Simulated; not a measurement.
## Single-point calculation of Ti16SeO23 (charge +1) (part 2 of 3)

The same run, continued: Ti16SeO23 (defect cell, 40 atoms in the cell, total charge +1); DFT PBE, scalar-relativistic, plane waves, PAW, spin-polarised; cutoff 420 eV, 3×3×3 k-mesh, Gaussian smearing of 0.05 eV, collinear spins. The structure derives from a Materials Project entry.

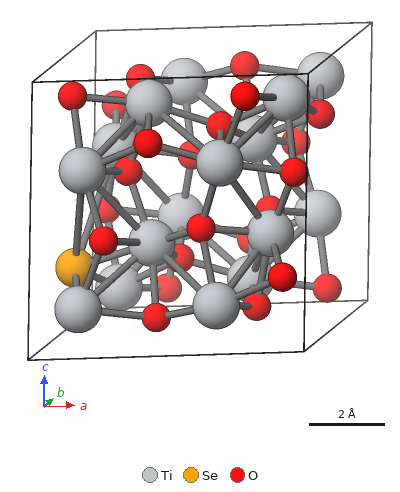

The structure as given in the input (ball-and-stick view of the cell of the calculation, seen slightly off an axis). An atom can appear more than once, as a periodic image.

Output, continued
```
Per-site moments (μB) at R_I (Å): [(1.3140796080172246e-5, 0.796452450409267), (1.624577075136791e-6, 0.8150353127119654), (-1.6856515196330614e-5, 0.8251233102861568), (2.0204016256755536e-5, 0.8182984371006069), (9.235906073543533e-6, 0.7961917234634676), (2.6576384131993133e-6, 0.8152198162482125), (2.0773508475911284e-5, 0.8183242181358448), (-1.4470025340650975e-5, 0.8256529927210914), (-6.022420444877106e-6, 0.8133999946668466), (1.8512947233949554e-5, 0.8113280543487381), (-1.905867756129233e-6, 0.8188771232906149), (9.023440412877191e-7, 0.8086978879419064), (2.0714079692960563e-5, 0.8115813756645662), (-7.4917877113393316e-6, 0.8132336243810734), (-8.567614945011308e-7, 0.8188837106212604), (1.958957704058762e-6, 0.8088237514045976), (-6.340023300524575e-7, 0.954184455140049), (3.946330273898262e-7, 0.8138446395130615), (6.251781718358973e-8, 0.8282470500555352), (-5.4036799893483304e-9, 0.8284854344109325), (7.547321147335953e-8, 0.8188771232906149), (-4.1879043385698674e-7, 0.8086978879419064), (7.094299511615931e-7, 0.8133999946668466), (-2.81808611273757e-7, 0.826470656206793), (-4.231916813249397e-8, 0.8188837106212604), (-4.882903681507279e-7, 0.8088237514045976), (-2.2543723921251318e-7, 0.8275042626831594), (6.84455133654446e-7, 0.8132336243810734), (-2.671573227577402e-7, 0.8150353127119654), (-4.049705323869829e-7, 0.8152198162482125), (-9.164699276993301e-7, 0.8182984371006069), (6.113626143316632e-7, 0.8353557110218348), (1.0830564632125597e-6, 0.8228727332551202), (-4.480238955852943e-7, 0.7961917234634676), (3.900448227381631e-7, 0.8256529927210914), (-5.99617616108635e-7, 0.8245636031422351), (-5.392210601041718e-7, 0.796452450409267), (9.478160129624684e-7, 0.8230327511054492), (5.003385986772896e-7, 0.8251233102861568), (-5.695921134608448e-7, 0.8244807923773749)]
Free energy (F): -58580.857519 eV
Harris-Foulkes:  -58580.857519 eV  (|F-HF|=8.36e-9)
Internal energy: -58580.841496 eV  (E = F + TS)
E sigma→0 (E₀):  -58580.849508 eV
Entropy (-TS):   -0.016023 eV (-0.401 meV/atom)
Fermi energy:    13.889625 eV
--- Per-component energies (eV) ---
  E_band       = -2660.767509
  E_kinetic    = 8551.169809
  E_local      = -22060.242087  (includes V_loc(G=0)·N_el)
  E_nonlocal   = 602.818235
  E_hartree    = 8898.912417
  E_xc         = -3380.706369
  E_vxc        = -4243.118374  (∫ρ·V_xc dr)
  E_paw        = -22294.110705  (= ΣΔE_a)
  E_vpaw       = -3309.276381  (= ΣTr[D̂ρ^β])
  E_aug_tail   = 0.058010  (compensation charges beyond the density's cutoff)
  E_ewald      = -28898.740805
  E_smearing   = -0.016023  (= −TS)
  E_closure    = -0.000000  (closes the sum)
  E_deformation_potential = 21.392661  (in the stress; not in F)
  Σ components = -58580.857519   (vs F -58580.857519, Δ=0.00e0)
--- Forces (eV/Å), atoms counted from 1 ---
  atom   1  Ti     0.10828258     0.07149928     0.06433212
  atom   2  Ti     0.02596012     0.02627755     0.09595342
  atom   3  Ti    -0.05170021    -0.02797446     0.09942299
  atom   4  Ti     0.00062232    -0.13674889     0.08424052
  atom   5  Ti     0.12281695    -0.06343621    -0.07523630
  atom   6  Ti     0.02669733    -0.01840462    -0.09130239
  atom   7  Ti    -0.00743150     0.12698335    -0.09692812
  atom   8  Ti    -0.05164879     0.03189297    -0.10140172
  atom   9  Ti    -0.09541194    -0.03935920    -0.16022731
  atom  10  Ti    -0.05783074     0.02148688    -0.13948493
  atom  11  Ti     0.01986022    -0.00397599    -0.09659075
  atom  12  Ti    -0.01553854    -0.05996052    -0.07549489
  atom  13  Ti    -0.06673108    -0.01069612     0.14216582
  atom  14  Ti    -0.10172709     0.03303535     0.15586977
  atom  15  Ti     0.02168383     0.00954417     0.09054765
  atom  16  Ti    -0.01802915     0.04879612     0.08018116
  atom  17  Se    -0.04875709    -0.01181036     0.00051772
  atom  18  O     -0.01930114     0.00417179    -0.00018527
  atom  19  O     -0.03708078     0.03180664     0.01066609
  atom  20  O     -0.03236443    -0.02944863    -0.00762465
  atom  21  O     -0.02795240    -0.04047199    -0.02073339
  atom  22  O     -0.01796243    -0.00148091     0.00125586
  atom  23  O      0.07566833    -0.08020243    -0.00350826
  atom  24  O      0.01978306    -0.04921838     0.01346243
  atom  25  O     -0.02688325     0.04487082     0.02444143
  atom  26  O     -0.02661407     0.00716784     0.00545886
  atom  27  O      0.03037130     0.04192274    -0.00640059
  atom  28  O      0.07753708     0.08109562     0.00311738
  atom  29  O     -0.00404784     0.01867614    -0.02509109
  atom  30  O     -0.00481740    -0.02096957     0.02540037
  atom  31  O      0.00418169     0.00283830    -0.00142322
  atom  32  O      0.13160707     0.00347647     0.00517422
  atom  33  O     -0.00191406     0.07069084    -0.01573816
  atom  34  O      0.00113487     0.24336034    -0.04361948
  atom  35  O      0.02484414    -0.01264264    -0.00872561
  atom  36  O     -0.01362094     0.04295653     0.01635007
  atom  37  O      0.01820252    -0.24935795     0.04925687
  atom  38  O      0.01359826    -0.07664541     0.01084310
  atom  39  O      0.01260065     0.01018214     0.00678677
  atom  40  O     -0.00808592    -0.03992622    -0.01573238
  max |Σ_I F_I| component: 3.88e-6 eV/Å
--- Band table (eV; the first three rows and the last of 28) ---
  k-point 0 ↑: bands = ["-44.5138", "-44.4610", "-44.4441", "-44.4404", "-44.3796", "-44.3554", "-44.3195", "-44.3067", "-44.2954", "-44.2830", "-44.2713", "-44.2607", "-44.2088", "-44.2038", "-43.9185", "-43.9120", "-33.9880", "-33.9808", "-33.9423", "-33.9397", "-33.9282", "-21.0416", "-21.0210", "-20.9772", "-20.9584", "-20.9429", "-20.9020", "-20.8997", "-20.8972", "-20.8630", "-20.8568", "-20.8342", "-20.8251", "-20.8218", "-20.7894", "-20.7793", "-20.7785", "-20.7590", "-20.7399", "-20.7276",
      "-20.7135", "-20.6953", "-20.6814", "-20.6642", "-20.6505", "-20.6424", "-20.6405", "-20.6305", "-20.6181", "-20.6032", "-20.5999", "-20.5858", "-20.5843", "-20.5646", "-20.5592", "-20.5269", "-20.5216", "-20.4669", "-20.4082", "-20.3408", "-20.3357", "-20.3199", "-20.3183", "-20.2976", "-20.2770", "-20.2304", "-20.2114", "-20.0246", "-20.0140", "-7.1301", "-6.4592", "-6.4518", "-6.3725", "-6.2134", "-6.2011", "-6.1752", "-6.1406", "-6.0731", "-6.0333", "-5.9997",
      "-5.9853", "-5.9202", "-5.8718", "-5.7463", "-5.7311", "-5.7100", "-5.6282", "-5.5741", "-5.5592", "-5.4992", "-5.4972", "-5.4608", "-0.1026", "5.7127", "5.8059", "5.8129", "5.8585", "6.0775", "6.1132", "6.1381", "6.1760", "6.2929", "6.3048", "6.3988", "6.4177", "6.6845", "6.7852", "6.8614", "6.8880", "6.9000", "6.9481", "7.0479", "7.0512", "7.1396", "7.2632", "7.3043", "7.3183", "7.4458", "7.4486", "7.4660",
      "7.5015", "7.5268", "7.5406", "7.6103", "7.7085", "7.7151", "7.7782", "7.8260", "7.8546", "7.8613", "7.9637", "8.0286", "8.1366", "8.1680", "8.2036", "8.2651", "8.2813", "8.3492", "8.3671", "8.3930", "8.5855", "8.8424", "8.9725", "8.9991", "9.0263", "9.0633", "9.0972", "9.1221", "9.1316", "9.1789", "9.1864", "9.2424", "9.2733", "9.3610", "9.3986", "9.4116", "9.4407", "9.5586", "9.6917", "9.8118",
      "9.8133", "9.9286", "10.7305", "10.9124", "11.4768", "13.0809", "13.2446", "13.2615", "13.3338", "13.3761", "13.5902", "13.6529", "13.8658", "13.8852", "13.9307", "13.9842", "14.1048", "14.1444", "14.1810", "14.2809", "14.3538", "14.4404", "14.5008", "14.5661", "14.5720", "14.6279", "14.7294", "14.7565", "14.7649", "14.7979", "14.8687", "14.8803", "15.0004", "15.0183", "15.1249", "15.1509", "15.2059", "15.2163", "15.2537", "15.2731",
      "15.3108", "15.3205", "15.3518", "15.4176", "15.4349", "15.4602", "15.5243", "15.6198", "15.7586", "15.8650", "15.9797", "15.9854", "16.2350"]
  k-point 1 ↑: bands = ["-44.5137", "-44.4611", "-44.4439", "-44.4404", "-44.3773", "-44.3597", "-44.3169", "-44.3067", "-44.2958", "-44.2832", "-44.2714", "-44.2609", "-44.2087", "-44.2037", "-43.9185", "-43.9119", "-33.9880", "-33.9808", "-33.9423", "-33.9397", "-33.9281", "-21.0317", "-21.0057", "-20.9635", "-20.9519", "-20.9375", "-20.9144", "-20.9003", "-20.8864", "-20.8635", "-20.8483", "-20.8433", "-20.8273", "-20.8144", "-20.7974", "-20.7793", "-20.7730", "-20.7594", "-20.7550", "-20.7454",
      "-20.7151", "-20.7083", "-20.6967", "-20.6664", "-20.6545", "-20.6445", "-20.6316", "-20.6280", "-20.6214", "-20.6064", "-20.5993", "-20.5887", "-20.5786", "-20.5654", "-20.5536", "-20.5310", "-20.5228", "-20.4658", "-20.4076", "-20.3398", "-20.3343", "-20.3193", "-20.3167", "-20.3025", "-20.2746", "-20.2241", "-20.2115", "-20.0240", "-20.0144", "-6.9787", "-6.6322", "-6.3540", "-6.3161", "-6.1964", "-6.1865", "-6.1373", "-6.0958", "-6.0426", "-6.0197", "-5.9975",
      "-5.9378", "-5.9084", "-5.8572", "-5.8203", "-5.7640", "-5.6932", "-5.6831", "-5.6347", "-5.5896", "-5.5676", "-5.5539", "-5.5275", "-0.1024", "5.9140", "5.9846", "6.0015", "6.0706", "6.1252", "6.1832", "6.2489", "6.2733", "6.3033", "6.3618", "6.3998", "6.5322", "6.6507", "6.6993", "6.7685", "6.8266", "6.8765", "6.9417", "6.9836", "7.0383", "7.0507", "7.0844", "7.1595", "7.1852", "7.3131", "7.4473", "7.5218",
      "7.5409", "7.5822", "7.6177", "7.6299", "7.6430", "7.7125", "7.7282", "7.7934", "7.8056", "7.8562", "7.8894", "8.0452", "8.0997", "8.1492", "8.2628", "8.3096", "8.3853", "8.4454", "8.4937", "8.5117", "8.5811", "8.6792", "8.7195", "8.7450", "8.8588", "8.9729", "9.0319", "9.0690", "9.1317", "9.1495", "9.2211", "9.2624", "9.3026", "9.3636", "9.3945", "9.4581", "9.4790", "9.5218", "9.6468", "9.7245",
      "9.7519", "9.8240", "10.6551", "10.8708", "11.4159", "13.2692", "13.3758", "13.3965", "13.4278", "13.4475", "13.5425", "13.6669", "13.7702", "13.9169", "14.0439", "14.0946", "14.1416", "14.2315", "14.2709", "14.4244", "14.4403", "14.5270", "14.5490", "14.5538", "14.6224", "14.6625", "14.6872", "14.7244", "14.7997", "14.8417", "14.8519", "14.9328", "14.9654", "15.0567", "15.0777", "15.0929", "15.1506", "15.1815", "15.2235", "15.2494",
      "15.2849", "15.3072", "15.3478", "15.3894", "15.3943", "15.5154", "15.5469", "15.6370", "15.7339", "15.7611", "15.8879", "16.0310", "16.1901"]
```

Timing: the run behind this (40 atoms in its input) took 11 min (wall time) on 4 threads of AMD EPYC 7R43 (Zen 3), with a peak memory of 3.1 GiB. Command: `dft run input.yaml --threads 4 --pin off --max-ram 10240MiB --backend cpu --events-out ev --progress --plain --runs-dir out`. The host was shared, so the time is rough. The program was a development build.
